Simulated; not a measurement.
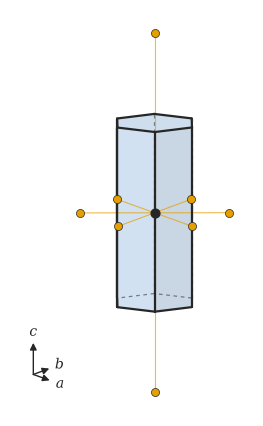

The Wigner–Seitz cell of the crystal's lattice, with lines to the lattice points that define its faces. Crystal: HgS, coordinates from a relaxation with DFT, PBE-D3(BJ), plane waves, PAW. Geometry calculated from the standardised cell; symmetry tolerance 0.002 Å.

a = 3.893 Å, b = 3.893 Å, c = 9.597 Å, α = 90.00°, β = 90.00°, γ = 120.00°; space group No. 152, P3_121.

**Which of Fedorov's five parallelohedra is it?**

A hexagonal prism: 8 faces (6 with 4 edges, 2 with 6 edges), 18 edges, 12 vertices. Its volume is that of the primitive cell, 126.0 Å³.

**Which lattice vectors do the faces bisect?**

```
example  length (Å)  faces  edges of each  area (Å²)
      a        3.89      6              4       21.6
      c        9.60      2              6       13.1
```

Run time: the PBE-D3(BJ) relaxation behind this (6 atoms in its input) took 22 s of wall time on 4 threads of Arm Neoverse V2, with a peak memory of 0.5 GiB. The host was shared, and the program was a development build.
